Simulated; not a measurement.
System: B8P8NO31 (cell charge −1, with a compensating background) (cell with a defect).

```cif
data_structure
_symmetry_space_group_name_H-M 'P 1'
_symmetry_Int_Tables_number 1
_cell_length_a 8.8711
_cell_length_b 8.8711
_cell_length_c 9.1838
_cell_angle_alpha 118.880
_cell_angle_beta 118.880
_cell_angle_gamma 90.000
_cell_volume 527.87
loop_
_atom_site_label
_atom_site_type_symbol
_atom_site_fract_x
_atom_site_fract_y
_atom_site_fract_z
_atom_site_occupancy
B1 B 0.61505 0.36810 0.24748 1
B2 B 0.62178 0.87441 0.24350 1
B3 B 0.62475 0.37523 0.75098 1
B4 B 0.12865 0.37584 0.25177 1
B5 B 0.62370 0.87768 0.75645 1
B6 B 0.12604 0.87541 0.24930 1
B7 B 0.12601 0.37461 0.74801 1
B8 B 0.12846 0.87153 0.74807 1
P1 P 0.50403 0.50399 0.50425 1
P2 P 0.50162 0.99904 0.50086 1
P3 P 0.50066 0.49999 0.00215 1
P4 P 0.99755 0.49816 0.49701 1
P5 P 0.49504 0.00999 0.00576 1
P6 P 0.99857 0.99861 0.49691 1
P7 P 0.00082 0.49945 0.99963 1
P8 P 0.00204 0.99906 0.99851 1
N1 N 0.48353 0.19674 0.13063 1
O1 O 0.49375 0.69206 0.12541 1
O2 O 0.49828 0.19217 0.62780 1
O3 O 0.00205 0.19295 0.12736 1
O4 O 0.49860 0.69430 0.63486 1
O5 O 0.99804 0.69265 0.12598 1
O6 O 0.99691 0.19238 0.62401 1
O7 O 0.99469 0.69162 0.62191 1
O8 O 0.06596 0.99947 0.86985 1
O9 O 0.06502 0.50142 0.87115 1
O10 O 0.06524 0.00257 0.37030 1
O11 O 0.56705 0.00389 0.87538 1
O12 O 0.06636 0.50149 0.37161 1
O13 O 0.56576 0.50210 0.87346 1
O14 O 0.56688 0.00201 0.37409 1
O15 O 0.57757 0.51754 0.38882 1
O16 O 0.63111 0.43465 0.62978 1
O17 O 0.62882 0.93220 0.62750 1
O18 O 0.63148 0.43969 0.13221 1
O19 O 0.13132 0.43555 0.62722 1
O20 O 0.62414 0.92685 0.11911 1
O21 O 0.12844 0.93288 0.62292 1
O22 O 0.13200 0.43530 0.12756 1
O23 O 0.13197 0.93313 0.12624 1
O24 O 0.80783 0.36862 0.37312 1
O25 O 0.80583 0.86955 0.36943 1
O26 O 0.80818 0.37018 0.87477 1
O27 O 0.31048 0.37370 0.37590 1
O28 O 0.80933 0.87175 0.87593 1
O29 O 0.30733 0.87042 0.37345 1
O30 O 0.30664 0.36955 0.87103 1
O31 O 0.30465 0.85954 0.86059 1
```

The calculation used DFT PBE, scalar-relativistic, plane waves, PAW.

> What can the converged valence pseudo-density and electron localisation function tell about the bonding?

B–N (1.43 Å): ρ at the midpoint is about 1.9 e/Å³; the ELF peaks at about 0.90 between the atoms, as expected for a polar covalent bond.
B–O (1.48 Å): the density is about 1.6 e/Å³ at the midpoint; the ELF peaks at about 0.90 between the atoms; a shared but strongly polarised pair.

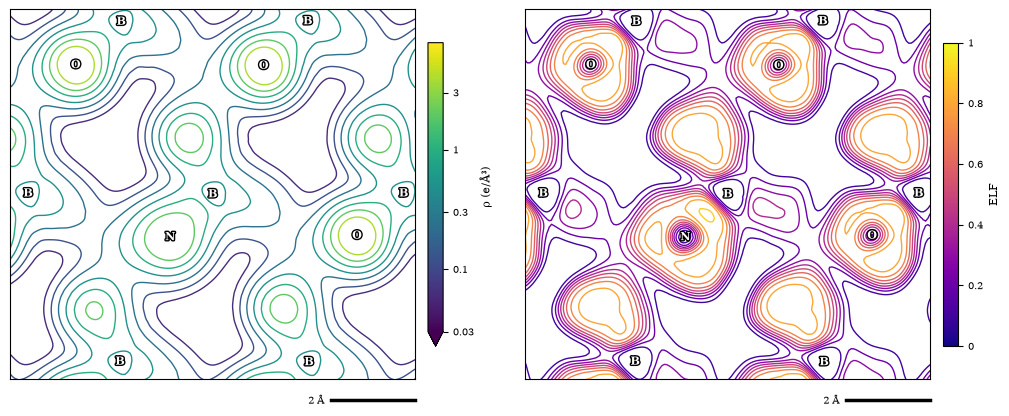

Computed valence pseudo-density and electron localisation function on the (101̄) plane of the calculation cell, in this order. Atoms just off the plane (P, 0.9 Å away and O, 0.5 Å away) can leave unmarked features too.

Cost: the PBE relaxation behind this (48 atoms in its input) took 3.2 min of wall time on 4 threads of Arm Neoverse V1, with a peak memory of 2.3 GiB. Command: `dft run input.yaml --threads 4 --pin off --max-ram 6144MiB --backend cpu --events-out ev --progress --plain --runs-dir out`. The host was shared, and the program was a development build.
